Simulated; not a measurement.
# Run report: MnSb, geometry relaxation (part 2 of 2)

The same run, continued: MnSb (P6₃/mmc, 4 atoms in the cell); DFT PBEsol, scalar-relativistic, plane waves, PAW, spin-polarised; cutoff 420 eV, 12×12×8 k-mesh, Gaussian smearing of 0.1 eV, collinear spins. The structure derives from an entry of the Crystallography Open Database.

## Output, continued
```
  k-point 0 ↑: bands = ["-66.2761", "-66.2607", "-35.2706", "-35.2706", "-35.2550", "-35.2550", "-35.0402", "-34.8859", "-14.7799", "-14.7799", "-14.7464", "-14.7409", "-14.7382", "-14.7382", "-14.7297", "-14.7297", "-14.7264", "-14.7264", "1.7039", "5.4478", "7.9478", "10.0024", "10.0024", "10.8805", "11.2916", "11.2916", "11.7229", "11.7229", "12.7044", "12.7044", "14.3760", "14.7790", "14.7790", "17.0342", "17.0342", "17.3098", "17.3548", "19.9497", "20.1854", "20.1854"]
  k-point 1 ↑: bands = ["-66.2755", "-66.2613", "-35.2700", "-35.2700", "-35.2556", "-35.2556", "-35.0344", "-34.8918", "-14.7786", "-14.7786", "-14.7461", "-14.7413", "-14.7413", "-14.7411", "-14.7280", "-14.7280", "-14.7262", "-14.7262", "1.7814", "5.0578", "8.4209", "10.0537", "10.0537", "10.9301", "11.3267", "11.3267", "11.6453", "11.6453", "12.5760", "12.5760", "14.2650", "14.9718", "14.9718", "16.9077", "17.0093", "17.0093", "17.4665", "20.1088", "20.1088", "20.1311"]
  k-point 2 ↑: bands = ["-66.2739", "-66.2630", "-35.2683", "-35.2683", "-35.2573", "-35.2573", "-35.0178", "-34.9087", "-14.7751", "-14.7751", "-14.7476", "-14.7476", "-14.7455", "-14.7416", "-14.7259", "-14.7259", "-14.7256", "-14.7256", "2.0128", "4.3151", "9.3845", "10.2045", "10.2045", "11.0557", "11.4225", "11.4225", "11.4290", "11.4290", "12.3107", "12.3107", "14.0173", "15.4199", "15.4199", "15.9359", "16.9210", "16.9210", "17.8949", "19.9631", "19.9631", "20.3441"]
  k-point 94 ↓: bands = ["-63.1944", "-63.1944", "-32.1841", "-32.1841", "-32.1833", "-32.1833", "-32.0791", "-32.0791", "-14.7916", "-14.7916", "-14.7830", "-14.7830", "-14.7549", "-14.7549", "-14.7467", "-14.7467", "-14.7459", "-14.7459", "4.6725", "4.6725", "9.0740", "9.0740", "9.7682", "9.7682", "12.6593", "12.6593", "14.3318", "14.3318", "14.5268", "14.5268", "15.1574", "15.1574", "15.4093", "15.4093", "18.8624", "18.8624", "20.9866", "20.9866", "22.1835", "22.1835"]
--- Relaxed structure (1 steps of the walk, 1 accepted, 1 SCFs on fresh bases) ---
  F+E_penalty+E_count = -20553.61350808 eV   max|allowed force component| = 7.286e-17 eV/Å   (the final SCF, on the basis selected at the relaxed cell)
  cell:  # Å, volume = 75.2514 Å³
    - [3.9891474625189187, 2.886750859779533e-11, 0.0]
    - [-1.9945737312844594, 3.4547030419691818, 0.0]
    - [0.0, 0.0, 5.4603927265]
  atoms:
    - { symbol: Mn, position: [0.0, 0.0, 0.0] }
    - { symbol: Mn, position: [0.0, 0.0, 0.5] }
    - { symbol: Sb, position: [0.3333333333333333, 0.6666666666666667, 0.25] }
    - { symbol: Sb, position: [0.6666666666666667, 0.3333333333333333, 0.75] }
--- Löwdin populations: 4 sites ---
  site symbol       q [e]    m [muB]
     0     Mn     14.5308     3.0552
     1     Mn     14.5308     3.0552
     2     Sb     15.2833    -0.1919
     3     Sb     15.2833    -0.1919
  spilling = 0.006195 (of n_electrons = 60.000000)
```

## Trajectory as extended XYZ (Å, eV, eV/Å), 2 frames, from step=1 to step=2
```
4
Lattice="3.9891 0.0000 0.0000 -1.9946 3.4547 0.0000 0.0000 0.0000 5.4604" Properties=species:S:1:pos:R:3:forces:R:3 step=1 energy=-20553.61351 pressure_GPa=0.00
Mn    0.0000    0.0000    0.0000    0.0000   0.0000   0.0000
Mn    0.0000    0.0000    2.7302    0.0000   0.0000   0.0000
Sb    0.0000    2.3031    1.3651    0.0000   0.0000   0.0000
Sb    1.9946    1.1516    4.0953    0.0000   0.0000   0.0000
4
Lattice="3.9891 0.0000 0.0000 -1.9946 3.4547 0.0000 0.0000 0.0000 5.4604" Properties=species:S:1:pos:R:3:forces:R:3 step=2 energy=-20553.61351 pressure_GPa=0.00
Mn    0.0000    0.0000    0.0000    0.0000   0.0000   0.0000
Mn    0.0000    0.0000    2.7302    0.0000   0.0000   0.0000
Sb    0.0000    2.3031    1.3651    0.0000   0.0000   0.0000
Sb    1.9946    1.1516    4.0953    0.0000   0.0000   0.0000
```

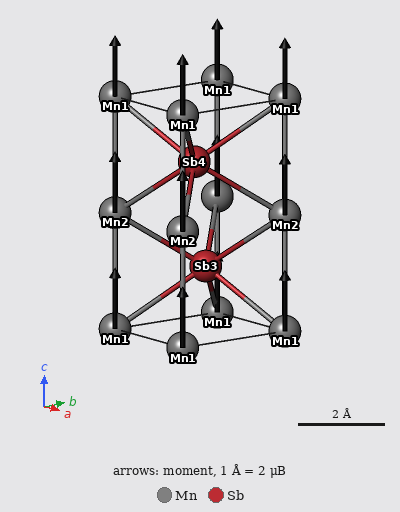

*Magnetic moments of the sites as black arrows (ball-and-stick view of the cell of the calculation, seen slightly off an axis; atoms are numbered from 1 in the order of the input); small moments hardly show. The run is collinear, so the axis drawn is arbitrary.*

Site moments: Mn1, Mn2 (2.89 μB); Sb3, Sb4 (−0.09 μB). They are counted near the atoms and needn't add up to the moment of the cell.

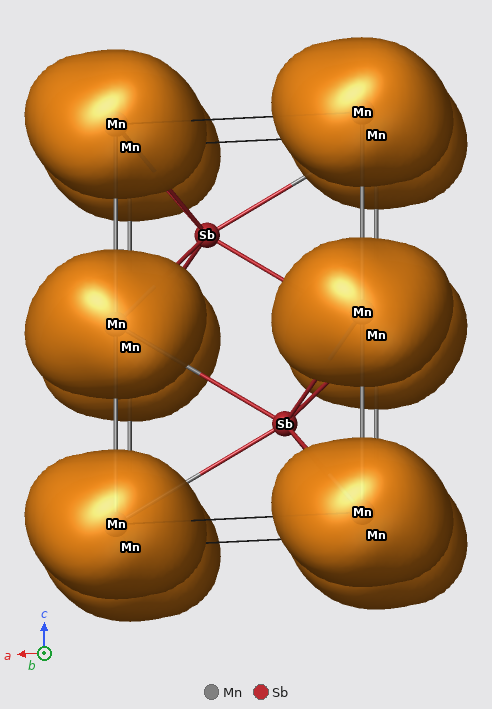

*Isosurface of the spin density (up minus down) at +0.05 e/Å³ (orange), seen at an oblique angle. Sticks mark near contacts. The outline is the cell set on symmetry axes.*

The cell of the calculation (4 atoms) carries 5.7 μB net. The fields are those of the smooth PAW valence density.

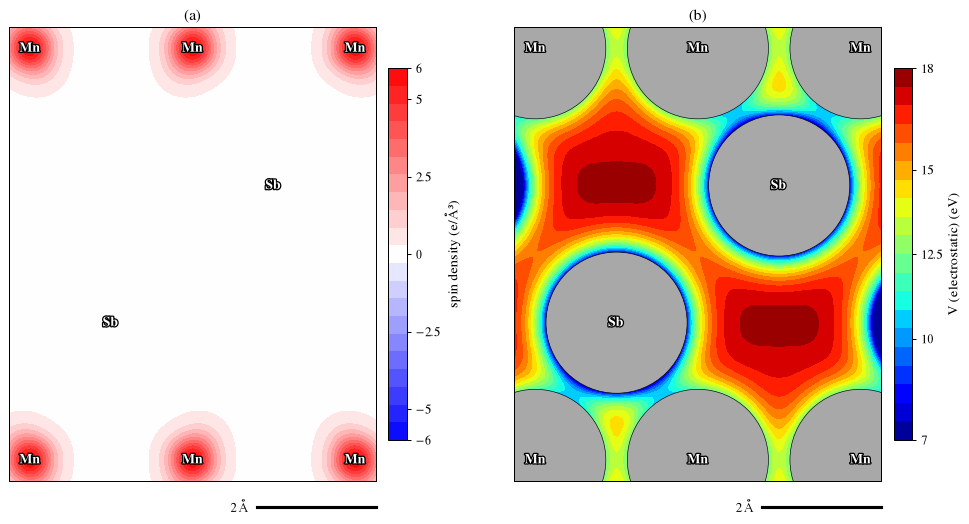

*(a) spin density; (b) electrostatic potential (local pseudopotential plus Hartree) felt by an electron on the (110) plane of the conventional cell. Grey discs, where drawn, cover atomic cores.*

The section cuts through Mn and Sb sites. The cell of the calculation (4 atoms) carries 5.7 μB net. Outside the cores the potential energy rises away from the atoms and is highest about 2.3 Å from the nearest atoms; outside the discs it spans about 10 eV, and its zero is arbitrary.

The run was set up as follows.

## The input
```yaml
crystal:
  lattice:
    - [3.9891474625, 0.0, 0.0]
    - [-1.9945737313, 3.454703042, 0.0]
    - [0.0, 0.0, 5.4603927265]
  atoms:
    - { symbol: Mn, position: [0.0, 0.0, 0.0], spin: 3.18 }
    - { symbol: Mn, position: [0.0, 0.0, 0.5], spin: 3.18 }
    - { symbol: Sb, position: [0.3333333333, 0.6666666667, 0.25] }
    - { symbol: Sb, position: [0.6666666667, 0.3333333333, 0.75] }
basis:
  ecutwfc: 420
kpoints:
  mp_grid: { grid: [12, 12, 8] }
hamiltonian:
  xc: pbesol
scf:
  occupations: { method: gaussian, width: 0.1 }
output:
  forces: true
  stress: true
  eigenvalues: true
  populations: true
  write_density: true
  write_potential: true
  elf: true
  volumetric_format: npy
magnetization:
  spin_polarized: true
relax:
  adjacent_minimum: "off"
  f_tol: 0.005
  max_steps: 80
  cell: { stress_tol: 0.05 }
```

Command:
```bash
dft run input.yaml --threads 1 --pin off --max-ram 2560MiB --backend cpu --events-out ev --progress --plain --runs-dir out
```

## Results in brief

| quantity | value |
| --- | --- |
| outcome | converged |
| space group (tolerance 0.01 Å) | P6₃/mmc (194) |
| electrons treated | 60 |
| free energy | −20553.6135 eV |
| Fermi energy | 14.183 eV |
| gap on the k-point mesh | none (metallic) |
| net moment of the cell | 5.75 μB |
| integrated absolute moment | 6.40 μB |
| pressure | 0.00 GPa |
| final volume | 75.25 Å³ |
| largest force (length of the vector) at the end | under 0.001 eV/Å |
| final cell | a = 3.989 Å, b = 3.989 Å, c = 5.460 Å, α = 90.00°, β = 90.00°, γ = 120.00° |
| hardware | 1 thread of AMD EPYC (Zen 3), 189 GiB of memory available, shared host |
| wall time | 2.9 min |
| peak memory | 0.72 GiB |
